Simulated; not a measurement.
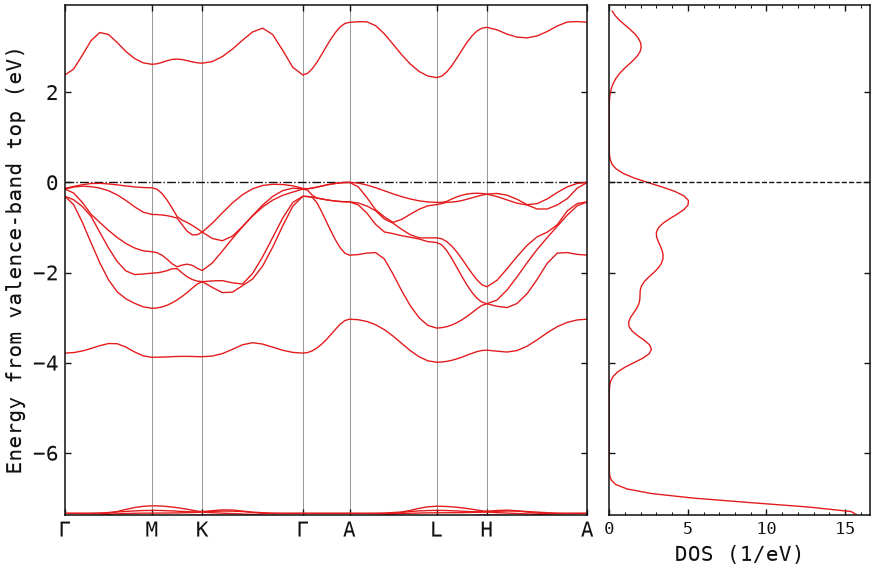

Band structure and density of states. Energies are counted from the top of the valence band. The path runs straight from each named point to the next. The DOS curve is built from the levels of the k mesh with Gaussians 0.55 eV wide, which also blur the band edges; ripples of that width can come from the mesh.

Q: What lattice type does the k path imply?

A: A hexagonal (primitive) lattice: the path Γ–M–K–Γ–A–L–H–A runs through the special points of its Brillouin zone.

This input was run:

```yaml
crystal:
  lattice:
    - [4.244, 0.0, 0.0]
    - [-2.122, 3.6754118137, 0.0]
    - [0.0, 0.0, 6.859]
  atoms:
    - { symbol: I, position: [0.6666666667, 0.3333333333, 0.7508] }
    - { symbol: I, position: [0.3333333333, 0.6666666667, 0.2492] }
    - { symbol: Cd, position: [0.0, 0.0, 0.0] }
kpoints:
  mp_grid: { grid: [7, 7, 4] }
  band_path:
    path:
      - [0.0, 0.0, 0.0]
      - [0.5, 0.0, 0.0]
      - [0.3333333333, 0.3333333333, 0.0]
      - [0.0, 0.0, 0.0]
      - [0.0, 0.0, 0.5]
      - [0.5, 0.0, 0.5]
      - [0.3333333333, 0.3333333333, 0.5]
      - [0.0, 0.0, 0.5]
    npoints: 10
scf:
  occupations: { method: fermi_dirac, width: 0.05 }
hamiltonian:
  xc: pbesol
  pseudopotentials: { kind: all_electron, datasets: crystal }
output:
  forces: true
  stress: true
  eigenvalues: true
```

System: CdI2-type CdI$_{2}$, space group P-3m1, 3 atoms in the cell.

PBEsol, PAW data sets made for the crystal, no spin polarisation, no spin-orbit coupling, 7×7×4 k mesh.

Q: What does the band structure say about the gap?

A: The bands leave a gap. The gap along this path is 2.32 eV and indirect, from the valence-band top at A to the conduction-band bottom at L; the smallest direct gap is 2.51 eV, at Γ. At Γ the lowest conduction band lies only 0.06 eV higher.

Spin-orbit coupling is left out, which matters for I. LDA, GGA and most meta-GGA functionals understate gaps.

Cost: the PBEsol band structure behind this (3 atoms in its input) took 29 s (wall time) on 2 threads of Intel Xeon at 2.5 GHz (Skylake/Cascade Lake), with a peak memory of 0.67 GiB. Command: `dft run input.yaml --threads 2 --pin off --max-ram 8192MiB --backend cpu --events-out ev --progress --plain --runs-dir out`. The host was shared, and the program was a development build.
